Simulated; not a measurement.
BaN2: several calculations on one system

**1. Relaxation**

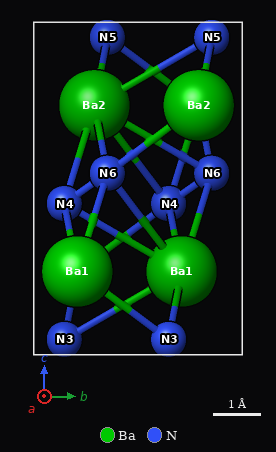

Solid BaN2 (set up in C2/c), before the relaxation. The picture is a ball-and-stick view of the conventional cell (2 times the calculation's cell), seen along the a axis. Lengths and directions refer to the drawn axes.

Case: volume × 1.06, shape and atoms relaxed.

Theory: DFT PBEsol, scalar-relativistic, plane waves, PAW.

Input file:
```yaml
crystal:
  lattice:
    - [3.5976503412, -2.2196477963, 0.00081975]
    - [3.5976503412, 2.2196477963, 0.00081975]
    - [-1.8622936995, 0.0, 7.072919553]
  atoms:
    - { symbol: Ba, position: [0.7909967675, 0.2090032325, 0.25] }
    - { symbol: Ba, position: [0.2090032325, 0.7909967675, 0.75] }
    - { symbol: "N", position: [0.1505983499, 0.4440263732, 0.0456122405] }
    - { symbol: "N", position: [0.5559736268, 0.8494016501, 0.4543877595] }
    - { symbol: "N", position: [0.8494016501, 0.5559736268, 0.9543877595] }
    - { symbol: "N", position: [0.4440263732, 0.1505983499, 0.5456122405] }
basis:
  ecutwfc: 420
kpoints:
  mp_grid: { grid: [10, 10, 6] }
hamiltonian:
  xc: pbesol
scf:
  occupations: { method: gaussian, width: 0.1 }
output:
  forces: true
  stress: true
  eigenvalues: true
relax:
  adjacent_minimum: "off"
  f_tol: 0.01
  max_steps: 30
  cell: { stress_tol: 0.1, fix: [volume] }
```

Run as
```bash
dft run input.yaml --threads 1 --pin off --max-ram 2560MiB --backend cpu --events-out ev --progress --plain --runs-dir out
```

What does the optimiser find from here?

The energy falls by 1.7 meV per atom in 3 accepted moves (5 points after the start). The largest force component goes from 0.5 to 0.0027 eV/Å. The pressure goes from −3.89 to −2.86 GPa. The line search rejected the trial step at point 1 of the run, counted from 0. The SCF was repeated once at an unchanged geometry on a basis and grid sized afresh for the cell, which shifted the energy by less than 0.05 meV per atom at most. The largest moves relative to the cell, 0.025 Å, are those of Ba1 and Ba2. Ba1 goes along +b. Largest moves by element: Ba 0.025 Å, N 0.009 Å. The drawn cell changes at constant volume: a 7.195 → 7.196 Å (0.0 %), b 4.439 → 4.436 Å (−0.1 %), c unchanged at 7.314 Å, β 104.7° → 104.6°. Near-neighbour distances that change, for instance: Ba1–N5 3.065 → 3.085 Å, Ba1–N3 3.079 → 3.094 Å, N3–N5 1.232 → 1.220 Å, Ba1–N3 (another image) 2.651 → 2.639 Å. The space group stays C2/c (No. 15). Cost: 3.3 min on 1 thread of Arm Neoverse V1, on a shared host, peak memory 0.65 GiB.

History of the run:

```tsv
step	E − E(0), meV/atom	largest force component, eV/Å	pressure, GPa	note
0	0.00	0.5008	-3.89	
1	0.50	0.3218	-2.70	rejected
2	-1.70	0.0511	-2.92	
3	-1.70	0.0205	-2.85	
4	-1.74	0.0027	-2.86	
5	-1.74	0.0027	-2.86	same geometry, new basis
```

**2. Relaxation**

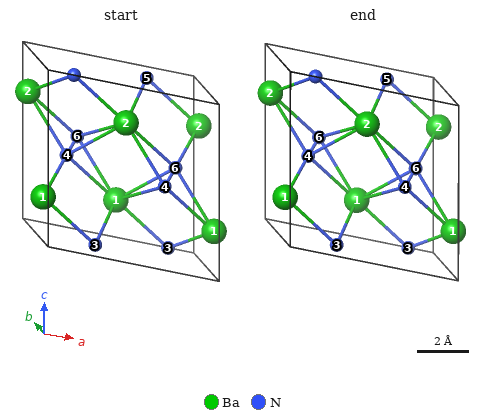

The structure of a crystal of BaN$_{2}$ (set up in C2/c) before (left) and after (right) a relaxation, at one scale.

A ball-and-stick model of the conventional cell (2 times the calculation's cell), seen from a free direction. Lengths and directions refer to the drawn axes.

Computed with DFT PBEsol, scalar-relativistic, plane waves, PAW. Settings: plane-wave cutoff 420 eV; k-point mesh 10 × 10 × 6; occupations gaussian; smearing width 0.1 eV; no spin polarisation; cell and atoms relaxed; force threshold 0.005 eV/Å; at most 80 steps.

**What changed between the two?**

The energy falls by 31.2 meV per cell of the calculation in 5 accepted moves (9 points after the start). Largest force component: 0.22 eV/Å at the start, 0.0006 eV/Å at the end. Pressure: −2.21 GPa at the start and −0.01 GPa at the end. The line search rejected the trial steps at points 1, 4 of the run, counted from 0. The SCF was repeated twice at an unchanged geometry on a basis and grid sized afresh for the cell, which shifted the energy by 6.9 meV per cell of the calculation at most. The largest moves relative to the cell, 0.014 Å, are those of Ba1 and Ba2. Ba1 goes along +b. By element the largest moves are Ba 0.014 Å, N 0.008 Å. The volume changes by −3.4 %, with a 7.175 → 7.060 Å (−1.6 %), b 4.396 → 4.356 Å (−0.9 %), c 7.239 → 7.169 Å (−1.0 %). Near-neighbour distances that change, for instance: Ba1–N3 2.655 → 2.611 Å, Ba1–N5 2.958 → 2.916 Å, Ba1–N3 (another image) 2.900 → 2.866 Å, Ba1–N5 (another image) 3.016 → 2.988 Å. The space group stays C2/c (No. 15).

**3. A change**

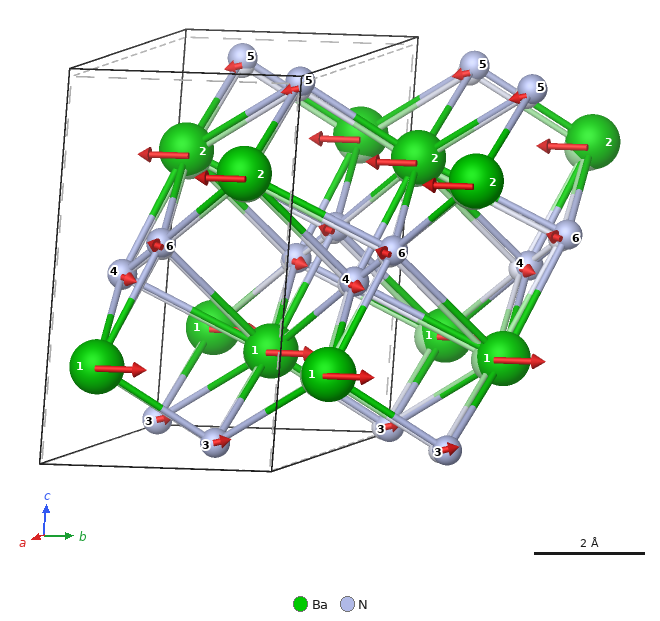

Crystalline BaN$_{2}$ (set up in C2/c), drawn pale, and a changed version of it, drawn solid. The red arrows show how the atoms are displaced (without the part that the change of the cell carries along), magnified 20 times. The picture is a ball-and-stick view of the conventional cell (2 times the calculation's cell), repeated 1 × 2 × 1 with one cell outlined, seen slightly off an axis. Lengths and directions refer to the drawn axes.

The calculation used an electronic-structure code, DFT PBEsol, scalar-relativistic, plane waves, PAW. Set-up: plane-wave cutoff 420 eV; k-point mesh 10 × 10 × 6; occupations gaussian; smearing width 0.1 eV; no spin polarisation.

Question: Describe the change and its computed effect.

Answer: The volume is changed by +6.0 %. The cell's shape and the atoms are relaxed at that volume. The volume changes by +6.0 %, with a 7.060 → 7.196 Å (+1.9 %), b 4.356 → 4.436 Å (+1.9 %), c 7.169 → 7.314 Å (+2.0 %), β 104.8° → 104.6°. The largest moves relative to the cell, 0.049 Å, are those of Ba1 and Ba2. Ba2 goes along −b. By element the largest moves are Ba 0.049 Å, N 0.017 Å. Some distances before and after: Ba–N 2.988 → 3.085 Å, Ba–N 3.007 → 3.094 Å, Ba–N 2.866 → 2.915 Å, Ba–N 2.916 → 2.963 Å. The space group stays C2/c (No. 15). The energy rises by 10.2 meV per atom. Pressure: 0.0 GPa before, −2.9 GPa after.

**4. A change**

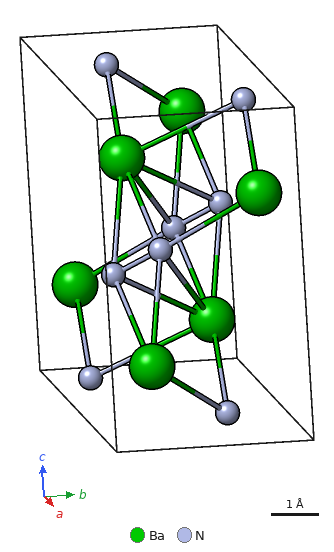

This is solid BaN$_{2}$ (set up in C2/c). The picture is a ball-and-stick view of the conventional cell (2 times the calculation's cell), seen slightly off an axis. Lengths and directions refer to the drawn axes.

Method: DFT PBEsol, scalar-relativistic, plane waves, PAW. Set-up: plane-wave cutoff 420 eV; k-point mesh 10 × 10 × 6; occupations gaussian; smearing width 0.1 eV; no spin polarisation.

The variant: The volume is changed by −6.0 %. The cell's shape and the atoms are relaxed at that volume.

Input file:
```yaml
crystal:
  lattice:
    - [3.4568879347, -2.1364831206, -0.001198148]
    - [3.4568879347, 2.1364831206, -0.001198148]
    - [-1.7933318676, 0.0, 6.7827344489]
  atoms:
    - { symbol: Ba, position: [0.801195587, 0.198804413, 0.25] }
    - { symbol: Ba, position: [0.198804413, 0.801195587, 0.75] }
    - { symbol: "N", position: [0.154769009, 0.4414053446, 0.0450707673] }
    - { symbol: "N", position: [0.5585946554, 0.845230991, 0.4549292327] }
    - { symbol: "N", position: [0.845230991, 0.5585946554, 0.9549292327] }
    - { symbol: "N", position: [0.4414053446, 0.154769009, 0.5450707673] }
basis:
  ecutwfc: 420
kpoints:
  mp_grid: { grid: [10, 10, 6] }
hamiltonian:
  xc: pbesol
scf:
  occupations: { method: gaussian, width: 0.1 }
output:
  forces: true
  stress: true
  eigenvalues: true
relax:
  adjacent_minimum: "off"
  f_tol: 0.01
  max_steps: 30
  cell: { stress_tol: 0.1, fix: [volume] }
```

Run as
```bash
dft run input.yaml --threads 1 --pin off --max-ram 2560MiB --backend cpu --events-out ev --progress --plain --runs-dir out
```

**What does the calculation give for the changed structure?**

It costs 13.0 meV per atom. Pressure: 0.0 GPa before, 4.2 GPa after. The volume changes by −6.0 %, with a 7.060 → 6.923 Å (−1.9 %), b 4.356 → 4.275 Å (−1.9 %), c 7.169 → 7.003 Å (−2.3 %). The largest moves relative to the cell, 0.040 Å, are those of Ba1 and Ba2. Ba1 goes along −b. Largest moves by element: Ba 0.040 Å, N 0.017 Å. Among the bonded contacts that change: Ba–N 2.988 → 2.900 Å, Ba–N 3.007 → 2.927 Å, Ba–N 2.916 → 2.857 Å, Ba–N 2.866 → 2.813 Å. The space group stays C2/c (No. 15).

The changed structure in the same view:

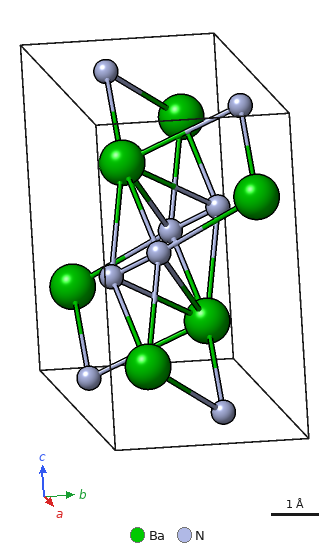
